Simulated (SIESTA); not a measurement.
**A series of single points on GaN**

System: GaN (4 atoms in the cell).
Method: Kohn-Sham DFT of a periodic cell, PBEsol, PseudoDojo 0.4 standard, converted to PSML, no spin polarisation (SIESTA 5.4.2).

The 7 runs differ only in the geometry, by an even scaling of the cell at fixed fractional positions. The structure derives from an entry of the Crystallography Open Database.

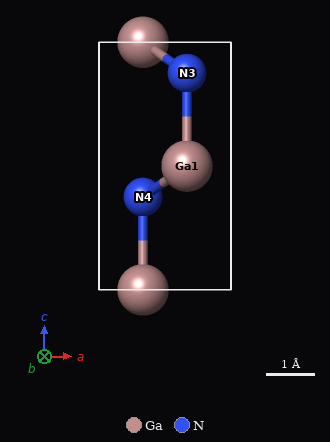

Figure 1. The structure of run 4 (ball-and-stick view of the cell of the calculation, along the b axis; atoms are numbered from 1 in the order of the input). An atom can appear more than once, as a periodic image.

### Input of run 4
```
SystemName                      GaN
SystemLabel                     GaN
NumberOfSpecies                 2
NumberOfAtoms                   4
%block ChemicalSpeciesLabel
  1  31 Ga
  2   7 N
%endblock ChemicalSpeciesLabel

LatticeConstant                 1.0 Ang
%block LatticeVectors
     3.1800000000     0.0000000000     0.0000000000
    -1.5900000000     2.7539607840     0.0000000000
     0.0000000000     0.0000000000     5.1660000000
%endblock LatticeVectors
AtomicCoordinatesFormat         Fractional
%block AtomicCoordinatesAndAtomicSpecies
     0.6666666667     0.3333333333     0.5000000000  1  Ga
     0.3333333333     0.6666666667     0.0000000000  1  Ga
     0.6666666667     0.3333333333     0.8750000000  2  N
     0.3333333333     0.6666666667     0.3750000000  2  N
%endblock AtomicCoordinatesAndAtomicSpecies

%block kgrid.MonkhorstPack
   10   0   0  0.0
    0  10   0  0.0
    0   0   5  0.0
%endblock kgrid.MonkhorstPack
XC.Functional                   GGA
XC.Authors                      PBEsol
PAO.BasisSize                   DZP
PAO.EnergyShift                 0.003 Ry
Mesh.Cutoff                     800 Ry
OccupationFunction              FD
ElectronicTemperature           0.05 eV
MaxSCFIterations                120
SCF.MustConverge                false
SCF.Mixer.Method                Pulay
SCF.Mixer.Weight                0.25
SCF.Mixer.History               8
SCF.DM.Tolerance                5.0e-05
SCF.H.Tolerance                 1.0e-03 eV
WriteForces                     true
Charge.Mulliken                 end
Charge.Hirshfeld                end
Charge.Voronoi                  end
SaveRho                         true
SaveElectrostaticPotential      true
%block PAO.Basis
  Ga 4
  n=4 0 2
    6.562 0.000
  n=4 1 2
    9.354 0.000
  n=3 2 2
    3.582 0.000
  n=4 2 1
    9.354
%endblock PAO.Basis
```

Command:
```bash
siesta < GaN.fdf > GaN.out 2>&1
```

Run 2 has the same physical settings and fractional positions; its lattice vectors (Å) are:
```
   3.137022    0.000000    0.000000
  -1.568511    2.716741    0.000000
   0.000000    0.000000    5.096181
```

### Results, with one run withheld

| run | volume per atom (Å³) | free energy per atom, from the lowest run given (meV) | pressure (GPa) | gap on the mesh (eV) |
| --- | --- | --- | --- | --- |
| 1 | 10.632 | 47.92 | 18.46 | 2.46 |
| 2 | 10.858 | ? | ? | ? |
| 3 | 11.084 | 10.90 | 8.03 | 2.16 |
| 4 | 11.310 | 2.65 | 3.80 | 2.02 |
| 5 | 11.537 | 0.00 | −0.01 | 1.88 |
| 6 | 11.763 | 2.58 | −3.58 | 1.74 |
| 7 | 11.989 | 9.90 | −6.68 | 1.60 |

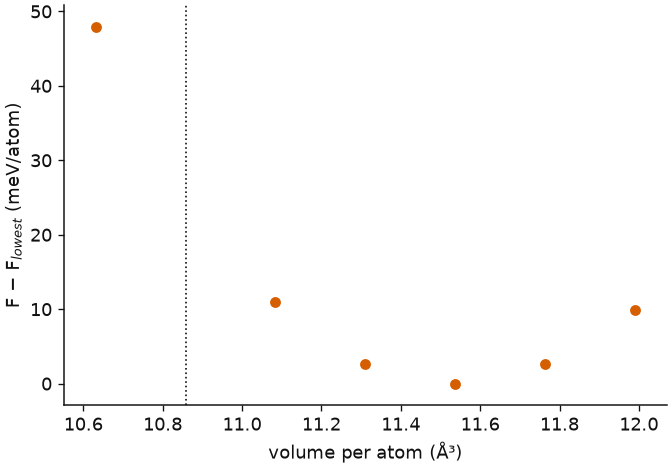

Figure 2. Free energy per atom of the runs given; the dotted line marks run 2.

What should run 2 give?

A cubic polynomial in V^(−2/3) (the Birch–Murnaghan form), fitted to the 6 runs given, misses them by at most 0.07 meV per atom. With x = V^(−2/3) − 0.19776 Å⁻², it reads F = 1.3419 + 1462.4 x + 3.9967e+05 x² + 7.0909e+05 x³ (meV per atom). At run 2 it gives 25.80 meV per atom, and the run itself gives 25.71. The slope of the fit gives a pressure −dF/dV of 13.01 GPa there, and the run prints 13.06 GPa. The two needn't agree exactly: the fit is approximate, and the printed stress carries an error of its own. The fit has its minimum at 11.531 Å³ per atom, where V d²F/dV² gives 188 GPa. Cell shape and fractional positions are held, so this is the stiffness under even scaling; the relaxed bulk modulus wasn't computed. The gap on the mesh goes, without turning, from 2.46 eV in run 1 to 1.60 eV in run 7; run 2 has 2.31 eV. These are gaps of this functional on this mesh, which can miss the band edges; they aren't the measured gap.

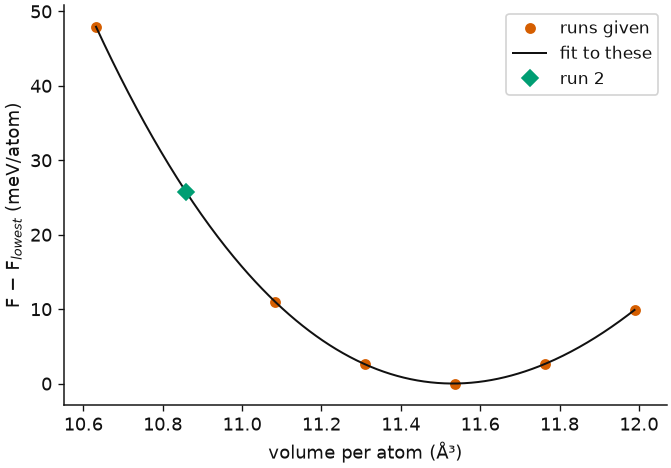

Figure 3. The fit and the withheld run.

### Some lines of the output (run 2)
```
[...]
outcell: Cell volume (Ang**3)        :     43.4321
stepf: Fermi-Dirac step function
siesta: Etot    =     -4712.982387
siesta: FreeEng =     -4712.982387
        iscf     Eharris(eV)        E_KS(eV)     FreeEng(eV)     dDmax    Ef(eV) dHmax(eV)
siesta: E_KS(eV) =            -4719.0565
siesta: E_KS - E_eggbox =     -4719.0565
siesta: Etot    =     -4719.056469
siesta: FreeEng =     -4719.056469
siesta:         Fermi =      -5.752682
siesta: Cell volume =         43.432068 Ang**3
    Orbital volume contribution        =           4.380935 eV
```

Notes: Points of doubt noted for this run: mulliken charges of long orbitals. With a small basis of atomic orbitals these values can differ much from converged plane-wave results.

Cost: 7 timed runs behind this (PBEsol single point; inputs of 4 atoms) took 1.8 to 2.4 min of wall time each (median 2.2 min), on one thread of Intel Xeon 6975P-C (Granite Rapids). Launch command of the longest: `siesta GaN.fdf > GaN.out 2>&1`. The hosts were shared with other jobs.
